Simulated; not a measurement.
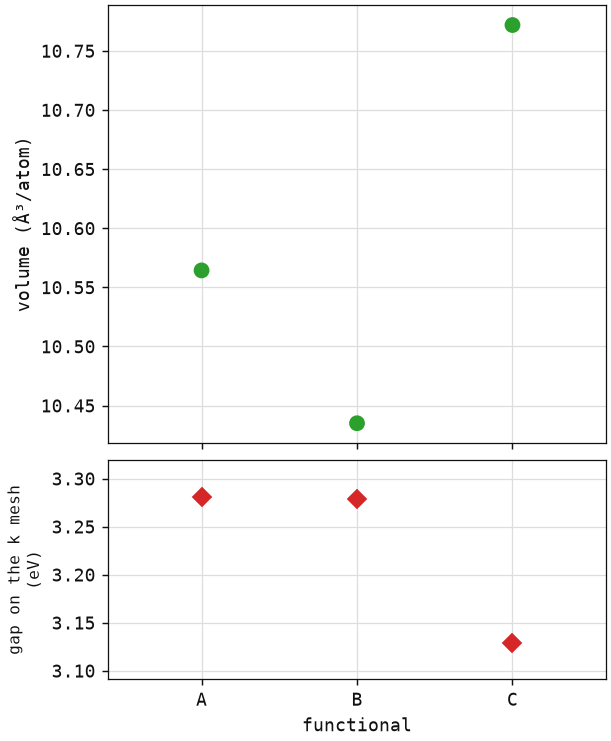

The plot gives the computed volume by functional, with the gap on the k mesh below, for MgGa₂O₄, space group Fd-3m (No. 227). The labels are replaced by letters. In alphabetical order the cases are: PBE; PBE+D3(BJ); PBEsol.

The cell holds 14 atoms.

How it was computed, with an electronic-structure code: volume and cell lengths of one structure relaxed by several density functionals; plane waves with PAW datasets, Γ-centred k mesh. All runs: no spin polarisation.

- occupations: Gaussian
- smearing width: 0.02 eV

The space group named is that of the starting cell.

**Which letter stands for which functional?**

A: PBE+D3(BJ) (10.6 Å³/atom); B: PBEsol (10.4 Å³/atom); C: PBE (10.8 Å³/atom).

Timing: 3 of the runs behind this (inputs of 14 atoms) needed 68 to 84 s of wall time each, on 4 threads of Intel Xeon at 2.5 GHz (Skylake/Cascade Lake). The hosts were shared, so the times are rough. The program was a development build.
